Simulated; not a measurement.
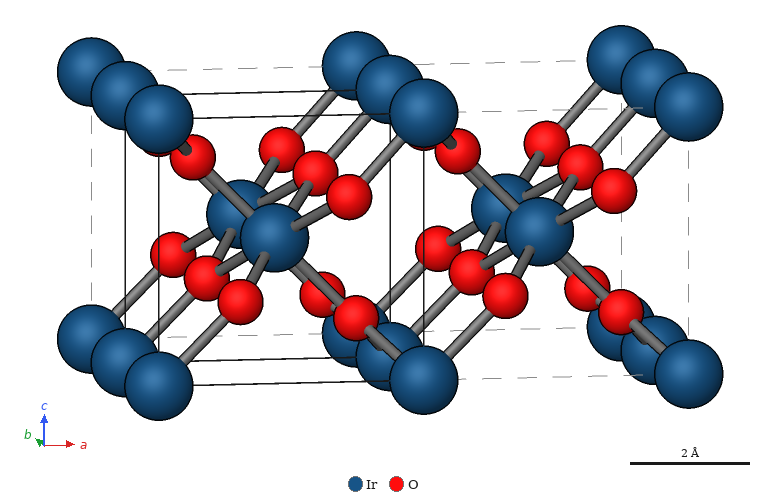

The image is a ball-and-stick drawing of a crystal, viewed slightly off an axis. The conventional unit cell (solid box) is repeated to 2×2×1 cells.

IrO$_{2}$, space group Pm (No. 6), a = 4.54 Å, b = 3.18 Å, c = 4.54 Å, α = 90.00°, β = 90.00°, γ = 90.00°.

Method used: DFT PBE, spin-orbit coupling, plane waves, PAW. It ran with a kinetic-energy cutoff of 420 eV, k-points about 0.23 Å⁻¹ apart, Gaussian smearing of 0.05 eV, spinor wavefunctions.

### Predict the gap.

No gap: in this calculation bands cross the Fermi level.

### What pressure does the calculation give for this cell?

The computed pressure is 0.5 GPa (compressed: it would expand). The stress isn't hydrostatic: its largest component is 2.5 GPa in size.

The initial geometry was a structure as deposited in the Crystallography Open Database. The cell was then strained or its atoms displaced on purpose. A calculation with the program used it as input.

At this level of theory the run's own cell isn't at rest (forces up to 2.5 eV/Å), so its distances can differ from those at equilibrium, the more so the softer the solid.

Time and hardware: the PBE single point with spin-orbit coupling behind this (6 atoms in its input) needed 89 s of wall time on 4 threads of Arm Neoverse V2, with a peak memory of 1.7 GiB. The host was shared, so the time is rough. The program was a development build.
